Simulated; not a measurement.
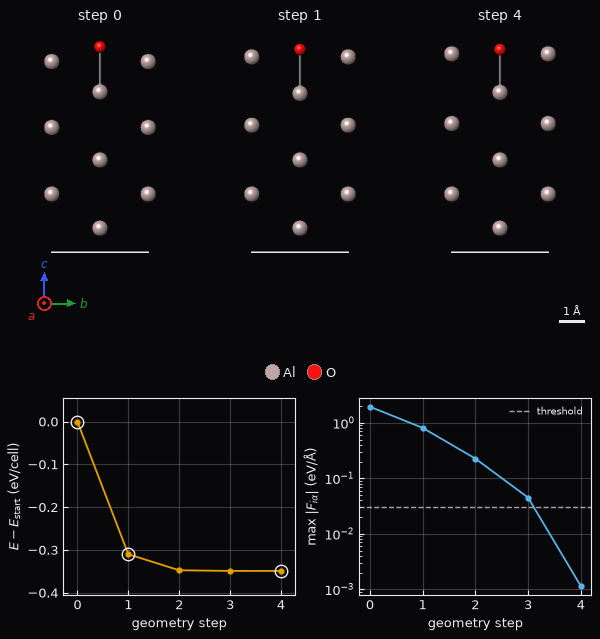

Frames of a constrained relaxation of a slab of composition Al₆O (cut from the Fm-3m phase), marked on the history of the run. Style: ball-and-stick. Shown: the 3 × 1 repeat of the cell, outlined in the plane, without the vacuum, along the a axis.

Case: O put over an Al atom of a lower plane. The slab is the (1 1 0) face of Al with O on it. 3 atoms are held fixed.

Method: DFT PBEsol, scalar-relativistic, plane waves, PAW.

Input
```yaml
crystal:
  lattice:
    - [2.8394270062, 0.0, 0.0]
    - [0.0, 4.0155561815, 0.0]
    - [0.0, 0.0, 26.0985675155]
  atoms:
    - { symbol: Al, position: [0.5, 0.5, 0.3256883733] }
    - { symbol: Al, position: [0.0, 0.0, 0.3800865123] }
    - { symbol: Al, position: [0.5, 0.5, 0.4344846513] }
    - { symbol: Al, position: [0.0, 0.0, 0.4863154555] }
    - { symbol: Al, position: [0.5, 0.5, 0.5431153486] }
    - { symbol: Al, position: [0.0, 0.0, 0.5914115929] }
    - { symbol: O, position: [0.5, 0.5, 0.615167686] }
basis:
  ecutwfc: 420
kpoints:
  mp_grid: { grid: [10, 7, 1] }
hamiltonian:
  xc: pbesol
scf:
  occupations: { method: gaussian, width: 0.1 }
output:
  forces: true
  eigenvalues: true
  write_density: true
  write_potential: true
  elf: true
  volumetric_format: npy
relax:
  adjacent_minimum: "off"
  f_tol: 0.03
  max_steps: 70
  constraints: [{ sites: [0, 1, 2] }]
efield:
  axis: 3
  dipole_correction: true
  ramp_width: 0.04
```

Launched with:
```bash
dft run input.yaml --threads 1 --pin off --max-ram 2560MiB --backend cpu --events-out ev --progress --plain --runs-dir out
```

**What happens along the run?**

The energy falls by 0.349 eV per cell of the calculation in 4 geometry steps. The largest force component left free by the constraints goes from 2 to 0.0012 eV/Å. The atom that moves furthest is Al6 (0.32 Å along the normal (+c)). By element the largest moves are Al 0.32 Å, O 0.11 Å. The cell doesn't change. Among the contacts that change: Al5–O7 1.880 → 1.792 Å. From step 0 to 1: Al6 moves most (0.19 Å), energy −0.310 eV per cell of the calculation. From step 1 to 4: Al6 moves most (0.13 Å), energy −39.1 meV per cell of the calculation.

| step | E − E(0), meV/atom | largest force component, eV/Å |
| --- | --- | --- |
| 0 | 0.00 | 1.9559 |
| 1 | -44.25 | 0.8147 |
| 2 | -49.62 | 0.2277 |
| 3 | -49.83 | 0.0451 |
| 4 | -49.84 | 0.0012 |

Limits of the set-up: the periodic images lie only 2.8 Å apart, so the values are limited by the cell's size.

Run time: the PBEsol relaxation behind this (7 atoms in its input) needed 46 s of wall time on one thread of Intel Xeon 6975P-C (Granite Rapids), with a peak memory of 0.52 GiB. The host was shared, and the program was a development build.
